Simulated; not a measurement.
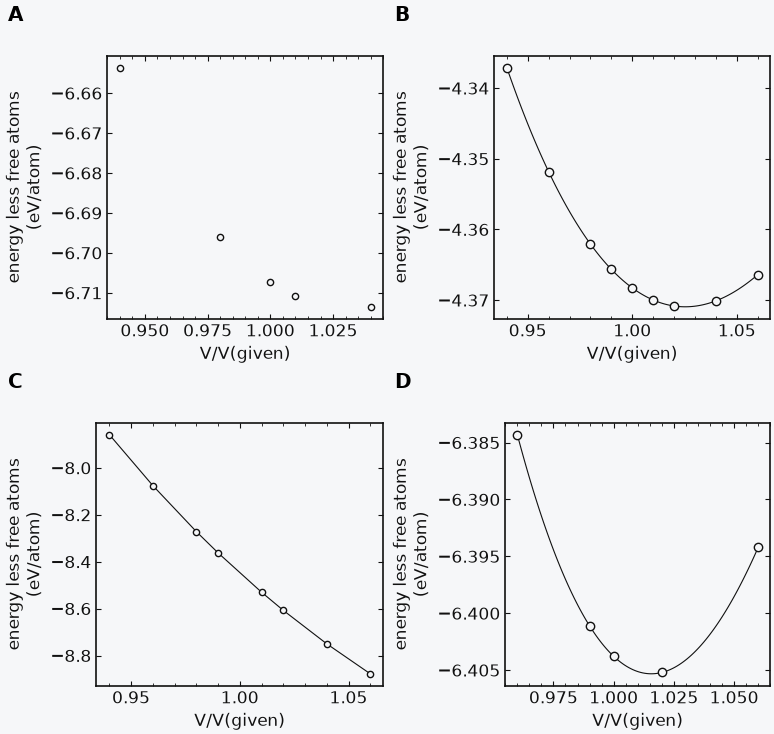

Each panel shows the energy less free atoms against V/V(given) for one of these solids: SnS, Fm-3m (No. 225), 24.4 Å³/atom; TaN, P6_3mc (No. 186), 9.9 Å³/atom; TiSi₂, Fddd (No. 70), 14.0 Å³/atom; ZrS₂, P-3m1 (No. 164), 22.3 Å³/atom.

Computed with an electronic-structure code: periodic Kohn-Sham DFT of a crystal at fixed atoms, scaled to the stated factor times the given cell; pressure positive in compression, energy less spherical unpolarised free atoms. Level: PBE.

Match the panels to the solids.

Answer. A is ZrS₂ (energy less free atoms from −6.7135 eV/atom to −6.6536 eV/atom); B is SnS (energy less free atoms from −4.3708 eV/atom to −4.3371 eV/atom, V0 25.01 Å³/atom, B0 53.9 GPa); C is TaN (energy less free atoms from −8.88 eV/atom to −7.86 eV/atom); D is TiSi₂ (energy less free atoms from −6.4052 eV/atom to −6.3843 eV/atom, V0 14.18 Å³/atom, B0 143 GPa).

For SnS, limits of the calculation: small gap, it may come from the mesh.

For TaN, limits of the calculation: cell far from its zero-pressure volume; no spin-orbit coupling on heavy atoms; the volumes run don't bracket the minimum of the energy, so any equilibrium value is extrapolated; shape and atomic fractions are frozen while scaling, which makes layered, chain and framework solids too stiff.

For TiSi₂, limits of the calculation: shape and atomic fractions are frozen while scaling, which makes layered, chain and framework solids too stiff.

For ZrS₂, limits of the calculation: shape and atomic fractions are frozen while scaling, which makes layered, chain and framework solids too stiff.

Time and hardware: 27 timed runs behind this (inputs of 2 to 6 atoms) took 4.6 to 99 s of wall time each (median 24 s), on 1 to 2 threads of various Arm Neoverse and Intel Xeon processors. Launch command of the longest: `dft run input.yaml --threads 1 --pin off --max-ram 4096MiB --backend cpu --events-out ev --progress --plain --runs-dir out`. The hosts were shared, and the program was a development build.
